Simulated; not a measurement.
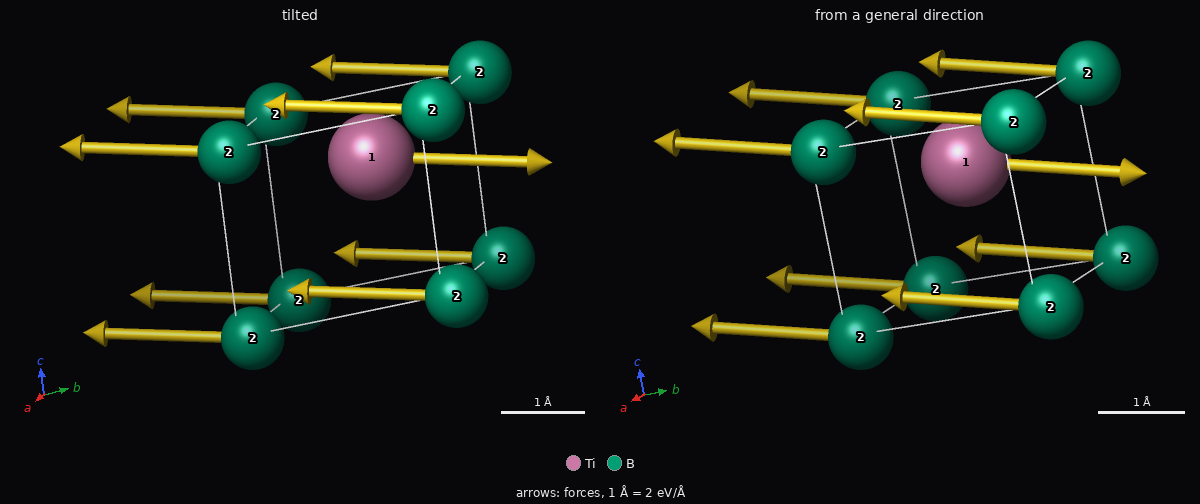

Spheres-only model, viewed slightly off an axis and from a general direction. The frame is the simulation cell; atoms at its boundary are shown with their periodic copies. The arrows are the computed forces on the atoms.

System: TiB. All computed values are from DFT PBEsol, scalar-relativistic, plane waves, PAW. Settings: a cutoff energy of 420 eV, a 15×16×15 mesh of k-points, Gaussian smearing of 0.1 eV, no spin polarisation.

### Could this be the end point of a relaxation?

No. The atoms still feel forces of up to about 3.5 eV/Å, far above a usual threshold of 0.01 to 0.03 eV/Å.

### Where does the largest force act?

Ti1 and B2, about 3.5 eV/Å.

The cell started as a structure as deposited in the Crystallography Open Database. The cell was then strained or its atoms displaced on purpose. A calculation with the program used it as input.

Cost: the PBEsol single point behind this (2 atoms in its input) took 38 s on one thread (processor not recorded). Command: `dft run input.yaml --threads 1 --pin off --max-ram 1331MiB --backend cpu --events-out ev --progress --plain --runs-dir out`. The program was a development build.
